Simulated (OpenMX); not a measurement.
# ZrS2: 7 runs along one coordinate

System: ZrS2 (3 atoms in the cell).
Method: Kohn-Sham DFT of a periodic cell, PBE, OpenMX 2013 PBE set, no spin polarisation (OpenMX 3.8.5).

The 7 runs differ only in the geometry, by an even scaling of the cell at fixed fractional positions. The structure derives from a Materials Project entry.

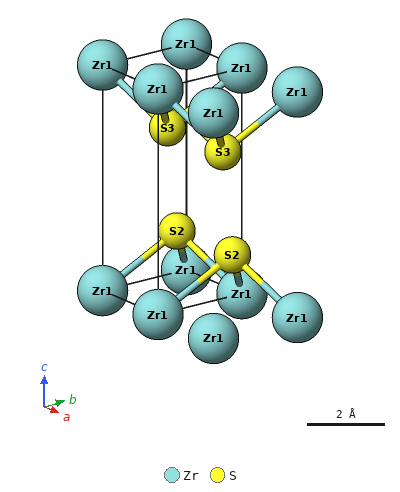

Figure 1. The structure of run 4 (ball-and-stick view of the cell of the calculation, repeated 2 × 1 × 1, seen slightly off an axis; atoms are numbered from 1 in the order of the input). An atom can appear more than once, as a periodic image.

### Input of run 4
```
System.CurrrentDirectory             ./
System.Name                          ZrS2
DATA.PATH                            ./DFT_DATA13
level.of.stdout                      1
level.of.fileout                     1
Species.Number                       2
<Definition.of.Atomic.Species
  Zr  Zr7.0-s3p2d2           Zr_PBE13
  S   S7.0-s2p2d1f1          S_PBE13
Definition.of.Atomic.Species>

Atoms.Number                         3
Atoms.SpeciesAndCoordinates.Unit     FRAC
<Atoms.SpeciesAndCoordinates
    1  Zr    0.0000000000    0.0000000000    0.0000000000   6.000  6.000
    2  S     0.3333333333    0.6666666667    0.2379099700   3.000  3.000
    3  S     0.6666666667    0.3333333333    0.7620900300   3.000  3.000
Atoms.SpeciesAndCoordinates>

Atoms.UnitVectors.Unit               Ang
<Atoms.UnitVectors
     3.6913825498    0.0000000000    0.0000000000
    -1.8456912749    3.1968310632    0.0000000000
     0.0000000000    0.0000000000    6.0410770100
Atoms.UnitVectors>

scf.XcType                           GGA-PBE
scf.SpinPolarization                 off
scf.ElectronicTemperature            580.226
scf.energycutoff                     400.0
scf.maxIter                          100
scf.EigenvalueSolver                 band
scf.Kgrid                            9 9 5
scf.Mixing.Type                      rmm-diisk
scf.Init.Mixing.Weight               0.05
scf.Min.Mixing.Weight                0.001
scf.Max.Mixing.Weight                0.3
scf.Mixing.History                   25
scf.Mixing.StartPulay                8
scf.criterion                        1.0e-8
scf.stress.tensor                    on
MD.Type                              nomd
```

Command:
```bash
openmx ZrS2.dat -nt 1 > ZrS2.std
```

Run 3 has the same physical settings and fractional positions; its lattice vectors (Å) are:
```
   3.666607    0.000000    0.000000
  -1.833304    3.175375    0.000000
   0.000000    0.000000    6.000532
```

### Results, with one run withheld

| run | volume per atom (Å³) | free energy per atom, from the lowest run given (meV) | gap on the mesh (eV) |
| --- | --- | --- | --- |
| 1 | 22.337 | 53.00 | 0.87 |
| 2 | 22.813 | 30.12 | 0.89 |
| 3 | 23.288 | ? | ? |
| 4 | 23.763 | 4.22 | 0.93 |
| 5 | 24.238 | 0.00 | 0.94 |
| 6 | 24.714 | 0.87 | 0.95 |
| 7 | 25.189 | 6.42 | 0.96 |

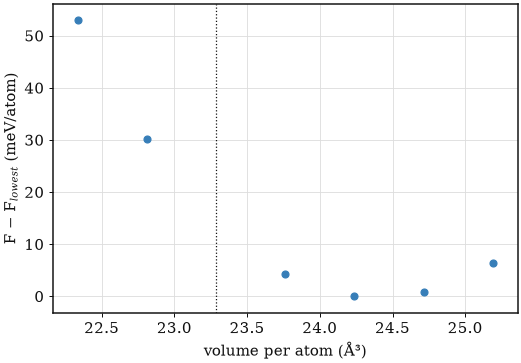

Figure 2. Free energy per atom of the runs given; the dotted line marks run 3.

Estimate the energy of run 3 from the others.

A cubic polynomial in V^(−2/3) (the Birch–Murnaghan form), fitted to the 6 runs given, misses them by at most 0.01 meV per atom. With x = V^(−2/3) − 0.12084 Å⁻², it reads F = 3.6223 + 4015.1 x + 1.0358e+06 x² − 8.2227e+05 x³ (meV per atom). At run 3 it gives 14.08 meV per atom, and the run itself gives 14.02. The fit has its minimum at 24.389 Å³ per atom, where V d²F/dV² gives 85.9 GPa. Cell shape and fractional positions are held, so this is the stiffness under even scaling; the relaxed bulk modulus wasn't computed and can be far lower in a crystal of layers, chains or molecules like this one. The gap on the mesh goes, without turning, from 0.87 eV in run 1 to 0.96 eV in run 7; run 3 has 0.91 eV. These are gaps of this functional on this mesh, which can miss the band edges; they aren't the measured gap.

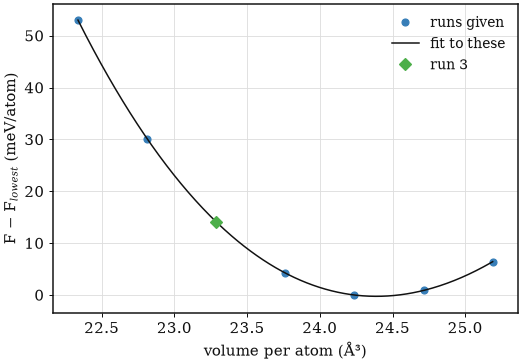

Figure 3. The fit and the withheld run.

### Some lines of the output (run 3)
```
[...]
  Cell_Volume =    471.460916867692 (Bohr^3)
        Total energy (Hartree) at MD = 1
   kloop=0
   kloop=1
   kloop=202
```

Notes: With a small basis of atomic orbitals these values can differ much from converged plane-wave results.

Cost: 7 timed runs behind this (PBE single point; inputs of 3 atoms) needed 1.8 to 2.9 min of wall time each (median 1.9 min), on one thread of Arm Neoverse V1 or Intel Xeon 6975P-C (Granite Rapids). The hosts were shared, so the times are rough.
